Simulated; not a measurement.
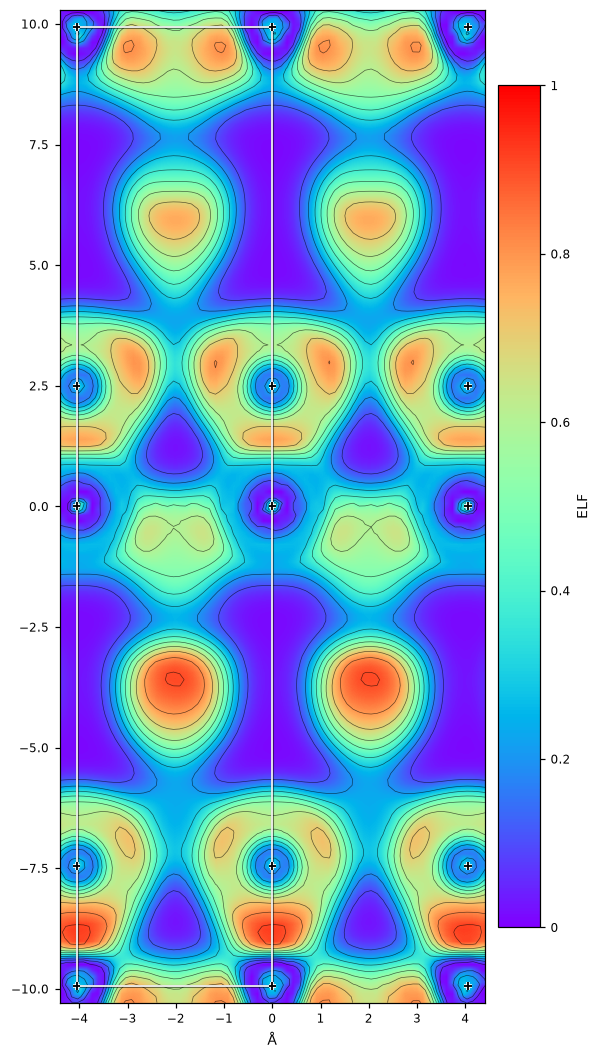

The electron localisation function on a plane through atoms (crosses mark nuclei in the plane).

The calculation used an electronic-structure code, DFT PBE, scalar-relativistic, plane waves, PAW.

Candidates:
A. Ti, a = 3.02 Å, b = 3.02 Å, c = 3.87 Å, α = 90.00°, β = 90.00°, γ = 90.00°. Space group I4/mmm; changed on purpose from its base cell (biaxial strain in the a-b plane, c and atoms relaxed: +4.0 %); computed without spin polarisation.
B. Ti₃AlN, a = 4.13 Å, b = 4.13 Å, c = 4.13 Å, α = 90.00°, β = 90.00°, γ = 90.00°. Space group Pm-3m; a cell that goes back to a database of computed crystals (as listed there, or changed since), not necessarily the ambient phase; computed without spin polarisation.
C. AlGaAs₂, a = 4.06 Å, b = 4.06 Å, c = 19.87 Å, α = 90.00°, β = 90.00°, γ = 120.00°. Space group R3m; a cell that goes back to a database of computed crystals (as listed there, or changed since), not necessarily the ambient phase.

Question: Which system is this?

Answer: Candidate C: AlGaAs₂ on the (100) plane of the conventional cell, which holds Al, Ga and As. Al–As (2.48 Å): the ELF peaks at about 0.90 between the atoms; a shared electron pair. Ga–As (2.49 Å): the ELF peaks at about 0.80 between the atoms: a shared electron pair.

Wall times: PBE cell relaxation (2 runs, 2 to 5 atoms), 25 to 45 s each on one thread of Intel Xeon Platinum 8488C (Sapphire Rapids); PBE single point (4 atoms), 2 min on one thread of Arm Neoverse N1. This isn't a like-for-like benchmark. The hosts were shared, so the times are rough. The program was a development build.
